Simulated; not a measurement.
# Run report: MoS$_{2}$, single-point calculation (part 2 of 3)

MoS$_{2}$ (R-3m, 3 atoms in the cell); DFT r2SCAN+U, scalar-relativistic, plane waves, PAW, Ueff = 2.5 eV on Mo atom 1 d, spin-polarised; cutoff 500 eV, 7×7×7 k-mesh, Gaussian smearing of 0.05 eV, collinear spins. The structure derives from an entry of the Crystallography Open Database. It belongs to a series of runs on one base structure; here: random orbitals: harmonics, high filling.

Geometry of the input (Å; fractional positions):
```
1.5855  0.9154  6.1150
-1.5855  0.9154  6.1150
0.0000  -1.8308  6.1150
Mo 0.0000  0.0000  0.0000
S  0.7500  0.7500  0.7500
S  0.2500  0.2500  0.2500
```

### Log, continued
```
SCF iter   1: F=—  HF=-6777.441977 eV  |F-HF|=—  |Δ(HF+E_count)|=         —  Δρ=8.27e-2 (↑8.27e-2 ↓3.90e-2)  dr2=9.76e0  dr2_τ=1.70e-1  dr2_m=7.63e-1  M=0.952 μB ∫|m|=1.179 μB  β_m=0.30  ethr=3.10e-3  ⟨swp⟩=6.1  Hψ=20182  notcnv=0
preconditioner: auto → Kerker (q_TF=auto, 2.421 Å⁻¹)  [metal: Δε(μ)=0.022 eV  Ē_g=10.604 eV  σ=0.050 eV  W_gap=0.25  n_scr=16 (ndim 8)  ℏωp=21.6 eV  f_vac=0.002  D(μ)=1.16/eV (n_scr^D=2)]
spin=Collinear: Kerker preconditioning applied to the charge; magnetization (m = ρ↑ − ρ↓) channel mixes plain (no charge-response kernel on spin).
SCF iter   2: F=—  HF=-6776.184788 eV  |F-HF|=—  |Δ(HF+E_count)|=    1.26e0  Δρ=4.79e-2 (↑4.79e-2 ↓2.72e-2)  dr2=2.79e0  dr2_τ=2.79e-2  dr2_m=3.03e-1  M=1.108 μB ∫|m|=1.336 μB  β_m=0.30  ethr=3.10e-3  ⟨swp⟩=3.1  Hψ=8699  notcnv=0  defer=139  κ⁻¹=1.0e0(r=1)
SCF iter   3: F=—  HF=-6775.768854 eV  |F-HF|=—  |Δ(HF+E_count)|=   4.16e-1  Δρ=2.18e-2 (↑1.74e-2 ↓2.18e-2)  dr2=1.82e-1  dr2_τ=3.73e-2  dr2_m=1.42e-1  M=1.048 μB ∫|m|=1.351 μB  β_m=0.30  ethr=3.10e-3  ⟨swp⟩=3.0  Hψ=7405  notcnv=0  defer=141  κ⁻¹=2.2e-3(r=2)
SCF iter   4: F=—  HF=-6775.874304 eV  |F-HF|=—  |Δ(HF+E_count)|=   1.05e-1  Δρ=1.77e-2 (↑1.77e-2 ↓1.17e-2)  dr2=1.81e-1  dr2_τ=4.16e-3  dr2_m=7.91e-2  M=1.102 μB ∫|m|=1.357 μB  β_m=0.30  ethr=7.01e-4  ⟨swp⟩=2.9  Hψ=7308  notcnv=0  defer=129  κ⁻¹=6.9e-4(r=3)
SCF iter   5: F=—  HF=-6775.879085 eV  |F-HF|=—  |Δ(HF+E_count)|=   4.78e-3  Δρ=1.05e-2 (↑9.29e-3 ↓1.05e-2)  dr2=1.15e-2  dr2_τ=2.97e-3  dr2_m=4.62e-2  M=1.022 μB ∫|m|=1.327 μB  β_m=0.30  ethr=6.96e-4  ⟨swp⟩=2.6  Hψ=6469  notcnv=0  defer=129  κ⁻¹=5.7e-5(r=4)
SCF iter   6: F=—  HF=-6775.896447 eV  |F-HF|=—  |Δ(HF+E_count)|=   1.74e-2  Δρ=7.67e-3 (↑7.67e-3 ↓7.39e-3)  dr2=1.42e-3  dr2_τ=7.02e-4  dr2_m=2.74e-2  M=1.006 μB ∫|m|=1.314 μB  β_m=0.30  ethr=4.43e-5  ⟨swp⟩=2.2  Hψ=6962  notcnv=0  defer=128  κ⁻¹=2.3e-5(r=5)
SCF iter   7: F=—  HF=-6775.907789 eV  |F-HF|=—  |Δ(HF+E_count)|=   1.13e-2  Δρ=5.92e-3 (↑5.92e-3 ↓5.91e-3)  dr2=3.46e-4  dr2_τ=4.29e-4  dr2_m=1.70e-2  M=0.977 μB ∫|m|=1.298 μB  β_m=1.20  ethr=5.45e-6  ⟨swp⟩=2.0  Hψ=6286  notcnv=0  defer=128
Mixer restart at iter 7: flushing history
spin-set hold released at iteration 7 (site moments contracting): the magnetisation degrees of freedom join the quasi-Newton model from the next iteration; the mixer history was flushed
SCF iter   8: F=—  HF=-6775.925115 eV  |F-HF|=—  |Δ(HF+E_count)|=   1.73e-2  Δρ=1.40e-3 (↑9.31e-4 ↓1.40e-3)  dr2=5.74e-4  dr2_τ=2.17e-4  dr2_m=5.47e-4  M=0.899 μB ∫|m|=1.258 μB  β_m=1.20  ethr=1.33e-6  ⟨swp⟩=3.0  Hψ=9553  notcnv=0  defer=128  κ⁻¹=1.0e0(r=1)
SCF iter   9: F=—  HF=-6775.927872 eV  |F-HF|=—  |Δ(HF+E_count)|=   2.76e-3  Δρ=1.40e-3 (↑9.66e-4 ↓1.40e-3)  dr2=9.80e-4  dr2_τ=7.22e-5  dr2_m=4.95e-4  M=0.839 μB ∫|m|=1.220 μB  β_m=1.20  ethr=1.33e-6  ⟨swp⟩=2.1  Hψ=6366  notcnv=0  defer=128  κ⁻¹=2.1e-2(r=2)
SCF iter  10: F=—  HF=-6775.928177 eV  |F-HF|=—  |Δ(HF+E_count)|=   3.04e-4  Δρ=1.38e-3 (↑9.47e-4 ↓1.38e-3)  dr2=1.00e-3  dr2_τ=6.94e-5  dr2_m=4.70e-4  M=0.832 μB ∫|m|=1.214 μB  β_m=1.20  ethr=1.33e-6  ⟨swp⟩=1.0  Hψ=3515  notcnv=0  defer=128  κ⁻¹=3.3e-5(r=3)
SCF iter  11: F=—  HF=-6775.930052 eV  |F-HF|=—  |Δ(HF+E_count)|=   1.88e-3  Δρ=1.20e-3 (↑8.15e-4 ↓1.20e-3)  dr2=8.63e-4  dr2_τ=4.77e-5  dr2_m=3.29e-4  M=0.786 μB ∫|m|=1.181 μB  β_m=1.20  ethr=1.33e-6  ⟨swp⟩=2.0  Hψ=6077  notcnv=0  defer=128  κ⁻¹=2.2e-5(r=4)
SCF iter  12: F=—  HF=-6775.934537 eV  |F-HF|=—  |Δ(HF+E_count)|=   4.48e-3  Δρ=8.66e-4 (↑8.66e-4 ↓6.17e-4)  dr2=1.03e-3  dr2_τ=1.99e-5  dr2_m=1.08e-4  M=0.636 μB ∫|m|=1.066 μB  β_m=1.20  ethr=1.33e-6  ⟨swp⟩=3.5  Hψ=9210  notcnv=0  defer=128  κ⁻¹=8.8e-6(r=5)
SCF iter  13: F=—  HF=-6775.934478 eV  |F-HF|=—  |Δ(HF+E_count)|=   5.85e-5  Δρ=6.88e-4 (↑6.88e-4 ↓3.78e-4)  dr2=4.09e-4  dr2_τ=9.07e-6  dr2_m=5.48e-5  M=0.644 μB ∫|m|=1.073 μB  β_m=1.20  ethr=1.33e-6  ⟨swp⟩=2.6  Hψ=6415  notcnv=0  defer=127  κ⁻¹=6.8e-8(r=6)
Mixer restart at iter 13: flushing history
SCF iter  14: F=-6777.743060 eV  HF=-6775.934491 eV  |F-HF|=1.81e0  |Δ(HF+E_count)|=         —  Δρ=6.88e-4 (↑6.88e-4 ↓3.79e-4)  dr2=4.09e-4  dr2_τ=9.07e-6  dr2_m=5.49e-5  M=0.644 μB ∫|m|=1.073 μB  β_m=1.20  ethr=1.33e-6  ⟨swp⟩=1.0  Hψ=4261  notcnv=0  defer=127
SCF iter  15: F=-6777.848891 eV  HF=-6776.884685 eV  |F-HF|=9.64e-1  |Δ(HF+E_count)|=   9.50e-1  Δρ=4.24e-3 (↑3.28e-3 ↓4.24e-3)  dr2=6.18e-2  dr2_τ=7.89e-4  dr2_m=1.05e-3  M=0.592 μB ∫|m|=1.028 μB  β_m=1.20  ethr=1.33e-6  ⟨swp⟩=3.1  Hψ=8803  notcnv=0  defer=127  κ⁻¹=1.0e0(r=1)
SCF iter  16: F=-6777.906770 eV  HF=-6777.884308 eV  |F-HF|=2.25e-2  |Δ(HF+E_count)|=    1.00e0  Δρ=7.81e-3 (↑5.06e-3 ↓7.81e-3)  dr2=1.56e-1  dr2_τ=1.44e-3  dr2_m=4.40e-3  M=0.380 μB ∫|m|=0.858 μB  β_m=0.76  ethr=1.33e-6  ⟨swp⟩=3.5  Hψ=12245  notcnv=0  defer=143  κ⁻¹=5.0e-2(r=2)
SCF iter  17: F=-6778.078110 eV  HF=-6778.045713 eV  |F-HF|=3.24e-2  |Δ(HF+E_count)|=   1.61e-1  Δρ=6.29e-3 (↑6.29e-3 ↓3.85e-3)  dr2=2.09e-2  dr2_τ=7.12e-4  dr2_m=4.50e-3  M=0.222 μB ∫|m|=0.608 μB  β_m=1.20  ethr=1.33e-6  ⟨swp⟩=3.8  Hψ=11922  notcnv=0  defer=149  κ⁻¹=5.5e-3(r=3)
SCF iter  18: F=-6778.096523 eV  HF=-6778.071677 eV  |F-HF|=2.48e-2  |Δ(HF+E_count)|=   2.60e-2  Δρ=4.27e-3 (↑4.27e-3 ↓3.37e-3)  dr2=1.48e-2  dr2_τ=4.30e-4  dr2_m=2.07e-3  M=0.184 μB ∫|m|=0.521 μB  β_m=0.59  ethr=1.33e-6  ⟨swp⟩=3.5  Hψ=10550  notcnv=0  defer=149  κ⁻¹=3.9e-3(r=4)
SCF iter  19: F=-6778.117129 eV  HF=-6778.105397 eV  |F-HF|=1.17e-2  |Δ(HF+E_count)|=   3.37e-2  Δρ=2.06e-3 (↑2.01e-3 ↓2.06e-3)  dr2=5.48e-3  dr2_τ=5.35e-5  dr2_m=2.02e-4  M=0.164 μB ∫|m|=0.397 μB  β_m=0.53  ethr=1.33e-6  ⟨swp⟩=3.1  Hψ=10245  notcnv=0  defer=149  κ⁻¹=3.3e-3(r=5)
SCF iter  20: F=-6778.124478 eV  HF=-6778.121766 eV  |F-HF|=2.71e-3  |Δ(HF+E_count)|=   1.64e-2  Δρ=1.28e-3 (↑9.99e-4 ↓1.28e-3)  dr2=1.30e-3  dr2_τ=1.45e-5  dr2_m=2.76e-4  M=0.163 μB ∫|m|=0.328 μB  β_m=0.70  ethr=1.33e-6  ⟨swp⟩=3.3  Hψ=9219  notcnv=0  defer=147  κ⁻¹=1.1e-3(r=6)
SCF iter  21: F=-6778.125949 eV  HF=-6778.125346 eV  |F-HF|=6.03e-4  |Δ(HF+E_count)|=   3.58e-3  Δρ=7.14e-4 (↑7.14e-4 ↓4.92e-4)  dr2=4.95e-4  dr2_τ=8.62e-6  dr2_m=7.87e-5  M=0.162 μB ∫|m|=0.308 μB  β_m=1.20  ethr=1.33e-6  ⟨swp⟩=2.0  Hψ=7286  notcnv=0  defer=141  κ⁻¹=3.3e-4(r=7)
SCF iter  22: F=-6778.126890 eV  HF=-6778.126462 eV  |F-HF|=4.28e-4  |Δ(HF+E_count)|=   1.12e-3  Δρ=3.98e-4 (↑3.98e-4 ↓3.43e-4)  dr2=2.20e-4  dr2_τ=3.12e-6  dr2_m=2.65e-5  M=0.160 μB ∫|m|=0.289 μB  β_m=1.20  ethr=1.33e-6  ⟨swp⟩=2.0  Hψ=6887  notcnv=0  defer=140  κ⁻¹=1.0e-4(r=8)
SCF iter  23: F=-6778.127834 eV  HF=-6778.127572 eV  |F-HF|=2.62e-4  |Δ(HF+E_count)|=   1.11e-3  Δρ=2.06e-4 (↑2.06e-4 ↓1.55e-4)  dr2=4.04e-5  dr2_τ=8.62e-7  dr2_m=7.44e-6  M=0.157 μB ∫|m|=0.264 μB  β_m=1.20  ethr=8.45e-7  ⟨swp⟩=2.4  Hψ=7028  notcnv=0  defer=142  κ⁻¹=1.8e-5(r=8)
SCF iter  24: F=-6778.128259 eV  HF=-6778.128128 eV  |F-HF|=1.31e-4  |Δ(HF+E_count)|=   5.55e-4  Δρ=1.51e-4 (↑1.51e-4 ↓1.25e-4)  dr2=1.31e-5  dr2_τ=4.31e-7  dr2_m=2.52e-6  M=0.153 μB ∫|m|=0.247 μB  β_m=1.20  ethr=1.55e-7  ⟨swp⟩=3.2  Hψ=7638  notcnv=0  defer=143  κ⁻¹=1.9e-5(r=8)
SCF iter  25: F=-6778.128468 eV  HF=-6778.128443 eV  |F-HF|=2.48e-5  |Δ(HF+E_count)|=   3.15e-4  Δρ=9.59e-5 (↑8.18e-5 ↓9.59e-5)  dr2=5.40e-6  dr2_τ=2.03e-7  dr2_m=1.45e-6  M=0.149 μB ∫|m|=0.236 μB  β_m=1.20  ethr=5.05e-8  ⟨swp⟩=3.0  Hψ=7760  notcnv=0  defer=145  κ⁻¹=2.1e-4(r=8)
SCF iter  26: F=-6778.128509 eV  HF=-6778.128497 eV  |F-HF|=1.19e-5  |Δ(HF+E_count)|=   5.38e-5  Δρ=8.03e-5 (↑6.97e-5 ↓8.03e-5)  dr2=4.67e-6  dr2_τ=1.45e-7  dr2_m=7.23e-7  M=0.148 μB ∫|m|=0.234 μB  β_m=1.20  ethr=2.08e-8  ⟨swp⟩=2.6  Hψ=6426  notcnv=0  defer=147  κ⁻¹=8.6e-5(r=8)
SCF iter  27: F=-6778.128528 eV  HF=-6778.128520 eV  |F-HF|=8.14e-6  |Δ(HF+E_count)|=   2.26e-5  Δρ=5.87e-5 (↑5.56e-5 ↓5.87e-5)  dr2=3.36e-6  dr2_τ=9.56e-8  dr2_m=3.60e-7  M=0.146 μB ∫|m|=0.232 μB  β_m=1.20  ethr=1.79e-8  ⟨swp⟩=2.1  Hψ=6107  notcnv=0  defer=147  κ⁻¹=4.9e-5(r=8)
SCF iter  28: F=-6778.128551 eV  HF=-6778.128548 eV  |F-HF|=3.31e-6  |Δ(HF+E_count)|=   2.86e-5  Δρ=3.88e-5 (↑2.50e-5 ↓3.88e-5)  dr2=1.42e-6  dr2_τ=1.94e-8  dr2_m=9.99e-8  M=0.143 μB ∫|m|=0.229 μB  β_m=1.20  ethr=1.29e-8  ⟨swp⟩=3.3  Hψ=7415  notcnv=0  defer=147  κ⁻¹=5.9e-5(r=8)
SCF iter  29: F=-6778.128558 eV  HF=-6778.128556 eV  |F-HF|=1.96e-6  |Δ(HF+E_count)|=   8.04e-6  Δρ=3.36e-5 (↑2.36e-5 ↓3.36e-5)  dr2=7.42e-7  dr2_τ=1.95e-8  dr2_m=1.27e-7  M=0.141 μB ∫|m|=0.228 μB  β_m=1.20  ethr=5.45e-9  ⟨swp⟩=2.1  Hψ=6087  notcnv=0  defer=147  κ⁻¹=2.1e-4(r=8)
SCF iter  30: F=-6778.128566 eV  HF=-6778.128565 eV  |F-HF|=8.27e-7  |Δ(HF+E_count)|=   8.87e-6  Δρ=2.57e-5 (↑2.16e-5 ↓2.57e-5)  dr2=3.36e-7  dr2_τ=1.45e-8  dr2_m=1.25e-7  M=0.139 μB ∫|m|=0.227 μB  β_m=1.20  ethr=2.86e-9  ⟨swp⟩=3.4  Hψ=7696  notcnv=0  defer=147  κ⁻¹=3.2e-4(r=8)
SCF iter  31: F=-6778.128571 eV  HF=-6778.128570 eV  |F-HF|=6.06e-7  |Δ(HF+E_count)|=   5.11e-6  Δρ=2.05e-5 (↑1.76e-5 ↓2.05e-5)  dr2=2.69e-7  dr2_τ=7.46e-9  dr2_m=4.95e-8  M=0.136 μB ∫|m|=0.226 μB  β_m=1.20  ethr=1.29e-9  ⟨swp⟩=3.1  Hψ=8192  notcnv=0  defer=146  κ⁻¹=1.7e-4(r=8)
SCF iter  32: F=-6778.128573 eV  HF=-6778.128573 eV  |F-HF|=3.99e-7  |Δ(HF+E_count)|=   2.57e-6  Δρ=1.53e-5 (↑1.24e-5 ↓1.53e-5)  dr2=1.80e-7  dr2_τ=2.78e-9  dr2_m=1.35e-8  M=0.135 μB ∫|m|=0.226 μB  β_m=1.20  ethr=1.03e-9  ⟨swp⟩=3.2  Hψ=7637  notcnv=0  defer=146  κ⁻¹=3.4e-4(r=8)
iter 33 did not close the SCF: its close was put off for a magnetic moment that had not settled (scf_convergence_deferred on its scf_iter line)
SCF iter  33: F=-6778.128575 eV  HF=-6778.128575 eV  |F-HF|=2.83e-8  |Δ(HF+E_count)|=   2.24e-6  Δρ=6.03e-6 (↑4.86e-6 ↓6.03e-6)  dr2=4.13e-8  dr2_τ=1.22e-9  dr2_m=6.63e-9  M=0.132 μB ∫|m|=0.225 μB  β_m=1.20  ethr=3.85e-10  ⟨swp⟩=12.1  Hψ=31264  notcnv=0  κ⁻¹=1.2e-3(r=8)
iter 34 did not close the SCF: its close was put off for a magnetic moment that had not settled (scf_convergence_deferred on its scf_iter line)
SCF iter  34: F=-6778.128575 eV  HF=-6778.128575 eV  |F-HF|=6.47e-9  |Δ(HF+E_count)|=   9.21e-8  Δρ=3.42e-6 (↑3.42e-6 ↓3.32e-6)  dr2=2.21e-8  dr2_τ=2.44e-10  dr2_m=8.37e-10  M=0.132 μB ∫|m|=0.226 μB  β_m=1.20  ethr=1.59e-10  ⟨swp⟩=7.1  Hψ=23041  notcnv=0  κ⁻¹=1.6e-3(r=8)
iter 35 did not close the SCF: its close was put off for a magnetic moment that had not settled (scf_convergence_deferred on its scf_iter line)
SCF iter  35: F=-6778.128575 eV  HF=-6778.128575 eV  |F-HF|=5.63e-9  |Δ(HF+E_count)|=   2.66e-8  Δρ=2.63e-6 (↑2.63e-6 ↓2.43e-6)  dr2=8.54e-9  dr2_τ=1.80e-10  dr2_m=9.73e-10  M=0.132 μB ∫|m|=0.226 μB  β_m=1.20  ethr=8.50e-11  ⟨swp⟩=6.8  Hψ=22531  notcnv=0  κ⁻¹=9.8e-4(r=8)
iter 36 did not close the SCF: its close was put off for a magnetic moment that had not settled (scf_convergence_deferred on its scf_iter line)
SCF iter  36: F=-6778.128575 eV  HF=-6778.128575 eV  |F-HF|=2.46e-9  |Δ(HF+E_count)|=   5.58e-8  Δρ=1.53e-6 (↑1.41e-6 ↓1.53e-6)  dr2=2.03e-9  dr2_τ=3.54e-11  dr2_m=3.23e-10  M=0.132 μB ∫|m|=0.226 μB  β_m=1.20  ethr=3.28e-11  ⟨swp⟩=6.0  Hψ=22745  notcnv=0  κ⁻¹=1.6e-3(r=8)
iter 37 did not close the SCF: its close was put off for a magnetic moment that had not settled (scf_convergence_deferred on its scf_iter line)
SCF iter  37: F=-6778.128575 eV  HF=-6778.128575 eV  |F-HF|=1.03e-9  |Δ(HF+E_count)|=   1.48e-8  Δρ=1.14e-6 (↑1.14e-6 ↓1.09e-6)  dr2=1.29e-9  dr2_τ=2.14e-11  dr2_m=8.68e-11  M=0.132 μB ∫|m|=0.226 μB  β_m=1.20  ethr=7.80e-12  ⟨swp⟩=5.3  Hψ=21474  notcnv=0  κ⁻¹=7.0e-4(r=8)
SCF iter  38: F=-6778.128575 eV  HF=-6778.128575 eV  |F-HF|=4.78e-10  |Δ(HF+E_count)|=   5.49e-9  Δρ=6.89e-7 (↑6.89e-7 ↓6.25e-7)  dr2=5.07e-10  dr2_τ=8.39e-12  dr2_m=2.00e-11  M=0.132 μB ∫|m|=0.226 μB  ethr=4.96e-12  ⟨swp⟩=5.5  Hψ=20575  notcnv=0
WARN: hamiltonian.hubbard: on 2 of 2 specified blocks the occupation matrix of this SCF's result fails the test of the specified filling. At site 0 ↑ (sites count from 0 in the list of atoms of the cell that this SCF solves) the least filled combination of the orbitals specified full has occupation 0.472, and the fullest combination of the orbitals specified empty has occupation 0.534; the filling counts as kept where the first is at least 0.75 and exceeds the second by more than 0.25. The same holds at site 0 ↓. The state of this SCF's result may not hold the specified filling, though these bounds can also misjudge a state that does. This warning does not say which state is lower in energy, or whether the specified filling is a self-consistent state at all; see hamiltonian.hubbard.sites[].starting_ns, Limitations, and scf.initial_density.shell_occupations in the input reference
SCF 1 converged in 38 iterations: F = -6778.128575 eV  dr2 = 5.07e-10
  greatest PAW one-centre occupation: 0.997 electrons in one spin orbital (limit 2), on the Mo atom at site 0 (counted from 0), in its partial waves of l = 0
```

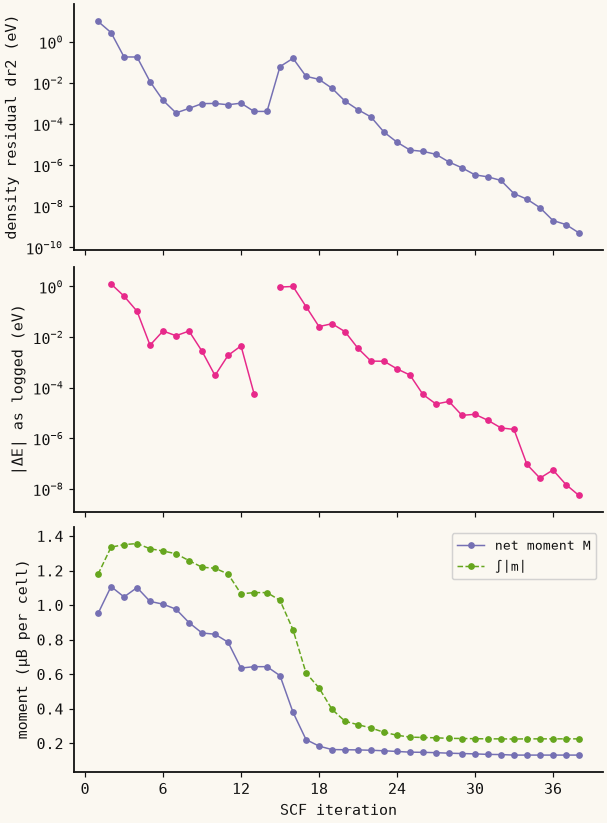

**Figure 1.** Convergence of the self-consistent field: density residual dr2, size of the energy change and magnetic moment against the SCF iteration. The residual falls unevenly and jumps up by a factor of two or more 2 times on the way down. The net moment goes from 1.0 to 0.1 μB per cell.

The run behind this (3 atoms in its input) took 11 s of wall time on 4 threads of AMD EPYC 9B45 (Zen 5), with a peak memory of 0.76 GiB. Launch command: `dft run input.yaml --threads 4 --pin off --max-ram 6144MiB --backend cpu --events-out ev --progress --plain --runs-dir out`. The host was shared, and the program was a development build.
